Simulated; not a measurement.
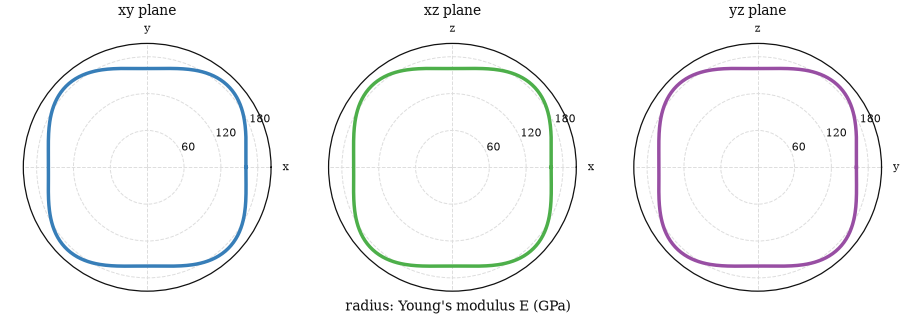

The picture above shows the Young's modulus as a function of direction in the xy, xz and yz planes for Ta, space group Im-3m (No. 229).

Starting cell:
```xyz
1
Lattice="-1.6419 1.6419 1.6419 1.6419 -1.6419 1.6419 1.6419 1.6419 -1.6419" Properties=species:S:1:pos:R:3 pbc="T T T"
Ta    0.0000    0.0000    0.0000
```

How it was computed, with an electronic-structure code: elastic stress-strain coefficients at zero temperature from small strains of the given cell, Voigt order xx yy zz yz xz xy, Cartesian axes of the cell vectors; plane waves with PAW datasets, Γ-centred k mesh. Level: PBEsol, no spin polarisation.

- wave cutoff: 420 eV
- k mesh: 20×20×20
- occupations: Fermi–Dirac
- smearing width: 0.15 eV
- ions: relaxed
- strain amplitude: 0.005

> How anisotropic is Young's modulus?

Over all directions E runs from 161 to 197 GPa, a ratio of 1.23.

> What is E along the Cartesian axes and along their diagonal?

E is 161 GPa along x, y and z alike, and 197 GPa along the body diagonal x + y + z.

Caveats: metal sensitive to the k mesh.

Time and hardware: the PBEsol elastic-constant run behind this took 63 s of wall time on one thread of Arm Neoverse V2, with a peak memory of 0.5 GiB. Command: `dft run input.yaml --threads 1 --pin off --max-ram 4096MiB --backend cpu --events-out ev --progress --plain --runs-dir out`. The host was shared with other jobs. The program was a development build.
